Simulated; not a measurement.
## Run report: CoSi2, single-point calculation

- system: CoSi2 (P1, 3 atoms in the cell)
- method: DFT PBE, scalar-relativistic, plane waves, PAW, no spin polarisation

The structure derives from an entry of the Crystallography Open Database. It belongs to a series of runs on one base structure; here: all Si atoms moved 0.2 A in one direction. Figures and captions count atoms from 1; the log counts them from 0 in places.

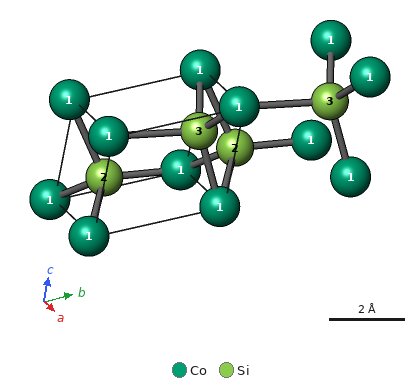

*The input geometry (ball-and-stick view of the cell of the calculation, repeated 1 × 2 × 1, seen slightly off an axis; atoms are numbered from 1 in the order of the input).*

Input:
```yaml
crystal:
  lattice:
    - [0.0, 2.6799390576, 2.6799390576]
    - [2.6799390576, 0.0, 2.6799390576]
    - [2.6799390576, 2.6799390576, 0.0]
  atoms:
    - { symbol: Co, position: [0.0083259578, -0.0421152081, 0.0224367268] }
    - { symbol: Si, position: [0.2458370211, 0.2710576041, 0.2387816366] }
    - { symbol: Si, position: [0.7458370211, 0.7710576041, 0.7387816366] }
basis:
  ecutwfc: 420
kpoints:
  mp_grid: { grid: [12, 12, 12] }
hamiltonian:
  xc: pbe
scf:
  occupations: { method: gaussian, width: 0.15 }
output:
  forces: true
  stress: true
  eigenvalues: true
```

Hardware: 1 thread of Intel Xeon (Sapphire Rapids), 32 GiB of memory available, shared host.

Run as:
```bash
dft run input.yaml --threads 1 --pin off --max-ram 2560MiB --backend cpu --events-out ev --progress --plain --runs-dir out
```

Output:
```
Engine: dft, x86_64-unknown-linux-gnu
Pseudopotentials: kind: paw
Pseudopotential: Co, paw, valence charge 17, recommended cutoff 420 eV (normal), Co.paw
Pseudopotential: Si, paw, valence charge 4, recommended cutoff 420 eV (normal), Si.paw
Functional definition: PBE
  parameter kappa = 0.804
  parameter beta = 0.06672455060314922
  exchange = pbe_x(kappa = kappa, mu = beta*pi^2/3)
  correlation = pbe_c(beta = beta)
Crystal: 3 atoms, lattice volume = 38.495 Å³
Basis set: ecut = 420 eV, 749 PW (Γ), exchange–correlation on 54×54×54 points (8 copies of the dense FFT grid, shifted against one another)
Bands: 17, of which v1, the nominal top of the filled ones, is band 13 counted from 1 (12 counted from 0)
Symmetry: 1 space group operations
Space group: P1 (ITA 1), of the structure as read, at distance tolerance 3.4e-5 Å
k-points: 868 of 1728 (time reversal used)
Non-local potential: Co, projectors of the file, l = 0: 3, l = 1: 2, l = 2: 3, l = 3: 1
Non-local potential: Si, projectors of the file, l = 0: 2, l = 1: 2, l = 2: 2
PAW form: soft (Blöchl's): semilocal exchange-correlation on the pseudo side does not see the compensation charge
PAW one-centre angular grid: Co, 590 points (default); XC on 64 Gauss nodes
PAW one-centre angular grid: Si, 110 points (default); XC on 64 Gauss nodes
Initial density: superposition of atomic densities (neutral atoms: chi_scale 0, normalization atom), corrected by the library's trained network
Initial wavefunctions: pseudopotential atomic-orbital guess
Functional: x = pbe(κ = 0.804, μ = 0.2195149727645171), c = pbe(β = 0.06672455060314922)
SCF iter   1: F=—  HF=-6398.941874 eV  |F-HF|=—  |Δ(HF+E_count)|=         —  Δρ=4.13e-3  dr2=6.31e-3  ethr=1.77e-3  ⟨swp⟩=5.0  Hψ=76076  notcnv=0
preconditioner: auto → Kerker (q_TF=auto, 2.539 Å⁻¹)  [metal: Δε(μ)=0.001 eV  Ē_g=8.171 eV  σ=0.150 eV  W_gap=0.00  n_scr=14 (ndim 8)  ℏωp=24.7 eV  f_vac=0.002  D(μ)=1.02/eV (n_scr^D=8)]
SCF iter   2: F=—  HF=-6398.941739 eV  |F-HF|=—  |Δ(HF+E_count)|=   1.36e-4  Δρ=2.55e-3  dr2=2.77e-3  ethr=2.52e-5  ⟨swp⟩=1.9  Hψ=23247  notcnv=0
SCF iter   3: F=—  HF=-6398.941727 eV  |F-HF|=—  |Δ(HF+E_count)|=   1.16e-5  Δρ=1.49e-3  dr2=5.01e-4  ethr=1.11e-5  ⟨swp⟩=2.4  Hψ=21217  notcnv=0
SCF iter   4: F=—  HF=-6398.941727 eV  |F-HF|=—  |Δ(HF+E_count)|=   2.39e-8  Δρ=2.84e-4  dr2=3.73e-5  ethr=2.00e-6  ⟨swp⟩=2.2  Hψ=17671  notcnv=0
SCF iter   5: F=—  HF=-6398.941706 eV  |F-HF|=—  |Δ(HF+E_count)|=   2.08e-5  Δρ=1.33e-4  dr2=8.93e-6  ethr=1.49e-7  ⟨swp⟩=2.2  Hψ=21700  notcnv=0
SCF iter   6: F=—  HF=-6398.941710 eV  |F-HF|=—  |Δ(HF+E_count)|=   3.61e-6  Δρ=1.79e-4  dr2=9.35e-6  ethr=3.57e-8  ⟨swp⟩=2.8  Hψ=22803  notcnv=0
SCF iter   7: F=-6398.941710 eV  HF=-6398.941710 eV  |F-HF|=5.47e-9  |Δ(HF+E_count)|=   1.81e-7  Δρ=1.33e-5  dr2=5.94e-8  ethr=4.00e-10  ⟨swp⟩=4.5  Hψ=67596  notcnv=0
SCF 1 converged in 7 iterations: F = -6398.941710 eV  dr2 = 5.94e-8
  greatest PAW one-centre occupation: 1.000 electrons in one spin orbital (limit 2), on the Co atom at site 0 (counted from 0), in its partial waves of l = 0
SCF converged after 7 iterations
Free energy (F): -6398.941710 eV
Harris-Foulkes:  -6398.941710 eV  (|F-HF|=5.47e-9)
Internal energy: -6398.930304 eV  (E = F + TS)
E sigma→0 (E₀):  -6398.936007 eV
Entropy (-TS):   -0.011406 eV (-3.802 meV/atom)
Fermi energy:    12.851186 eV
--- Per-component energies (eV) ---
  E_band       = -285.415083
  E_kinetic    = 548.270963
  E_local      = -4107.727157  (includes V_loc(G=0)·N_el)
  E_nonlocal   = 502.098551
  E_hartree    = 1787.204782
  E_xc         = -274.267353
  E_vxc        = -305.454400  (∫ρ·V_xc dr)
  E_paw        = -2542.001618  (= ΣΔE_a)
  E_vpaw       = -497.018828  (= ΣTr[D̂ρ^β])
  E_aug_tail   = 0.000087  (compensation charges beyond the density's cutoff)
  E_ewald      = -2312.508560
  E_smearing   = -0.011406  (= −TS)
  E_closure    = -0.000000  (closes the sum)
  Σ components = -6398.941710   (vs F -6398.941710, Δ=0.00e0)
--- Forces (eV/Å), atoms counted from 1 ---
  atom   1  Co     1.00901457    -1.53624446     1.67256437
  atom   2  Si    -0.86907393     1.00399538    -1.05185075
  atom   3  Si    -0.13994437     0.53225652    -0.62072319
  max |Σ_I F_I| component: 9.58e-6 eV/Å
--- Stress (GPa, compression-positive) ---
        3.632301      -1.776311       1.928958
       -1.776310       3.157509      -2.918095
        1.928957      -2.918095       3.007753
  P = ⅓ Tr σ = 3.2659 GPa (32.659 kbar)
--- Band table (eV; the first three rows and the last of 868) ---
  k-point 0: bands = ["-81.9152", "-45.2523", "-45.2330", "-45.2216", "-0.2683", "8.7186", "8.7657", "8.7775", "10.8774", "10.8895", "13.4791", "15.8222", "15.9115", "16.0885", "16.4616", "16.6165", "16.8309"]
  k-point 1: bands = ["-81.9152", "-45.2523", "-45.2331", "-45.2216", "-0.1630", "8.4817", "8.7911", "8.8029", "10.8452", "10.8578", "13.5631", "14.7214", "15.5049", "15.5987", "17.0630", "17.1076", "17.7335"]
  k-point 2: bands = ["-81.9153", "-45.2524", "-45.2336", "-45.2217", "0.1512", "7.7918", "8.8903", "8.9046", "10.7731", "10.7886", "12.9727", "14.2800", "14.7890", "15.1086", "17.0276", "17.1981", "17.9722"]
  k-point 867: bands = ["-81.9152", "-45.2530", "-45.2339", "-45.2231", "3.0433", "3.5943", "9.2376", "9.2465", "10.6446", "11.0393", "11.1252", "12.4531", "12.5993", "15.1066", "16.2827", "16.6607", "17.0769"]
```

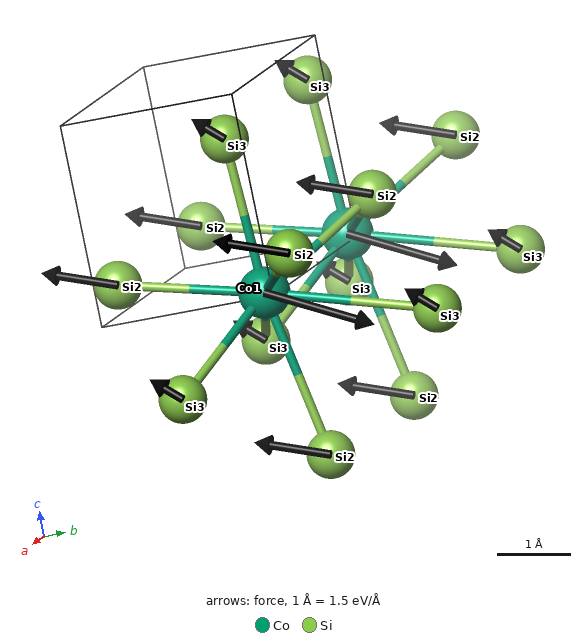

*Forces on the atoms as black arrows (ball-and-stick view of the cell of the calculation, seen slightly off an axis; bonded neighbours outside the cell are drawn too; atoms are numbered from 1 in the order of the input).*

The largest act on Co1 (2.49 eV/Å); Si2 (1.69 eV/Å); Si3 (0.83 eV/Å). The geometry is not a stationary point of this energy.

Summary:

```csv
quantity,value
outcome,converged
space group (tolerance 0.01 Å),P1 (1)
electrons treated,25
free energy,−6398.9417 eV
Fermi energy,12.851 eV
gap on the k-point mesh,none (metallic)
pressure,3.27 GPa
largest force (length of the vector),2.485 eV/Å
wall time,34 s
peak memory,0.88 GiB
```

Notes:

The run has no spin polarisation, so a magnetic state may lie lower.
